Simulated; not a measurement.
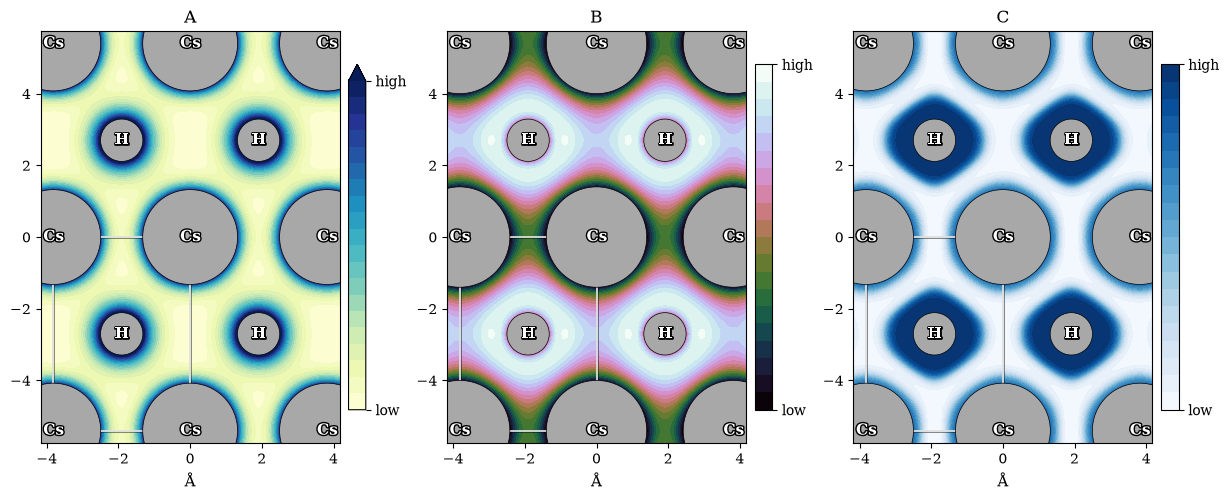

CsH: 3 fields on the (101̄) plane of the conventional cell, with unlabelled colour scales. Grey discs cover the atomic cores.

Space group Pm-3m; a cell that goes back to a database of computed crystals (as listed there, or changed since), not necessarily the ambient phase.

Level of theory: Kohn-Sham DFT of a periodic cell, r2SCANh with D3(BJ)-ATM, JTH PAW LDA.

```
CELL_PARAMETERS angstrom
3.81841 0.00000 0.00000
0.00000 3.81841 0.00000
0.00000 0.00000 3.81841
ATOMIC_POSITIONS crystal
Cs 0.00000 0.00000 0.00000
H 0.50000 0.50000 0.50000
```

Q: The panels show electron localisation function, electrostatic potential energy of an electron and valence pseudo-density in some order. Assign them.

A: Panel A: valence pseudo-density. Panel B: electrostatic potential energy of an electron (low next to the atoms, rising into the space between them). Panel C: electron localisation function. From the grid: Cs–H (3.31 Å): the density is about 0.08 e/Å³ at the midpoint; the ELF climbs to about 1 towards the hydrogen.

The run behind this (2 atoms in its input) took 40 s of wall time on one thread of AMD EPYC 9R45 (Zen 5). The command was `dft run input.yaml --threads 1 --pin off --max-ram 2560MiB --backend cpu --events-out ev --progress --plain --runs-dir out`. The host was shared, so the time is rough. The program was a development build.
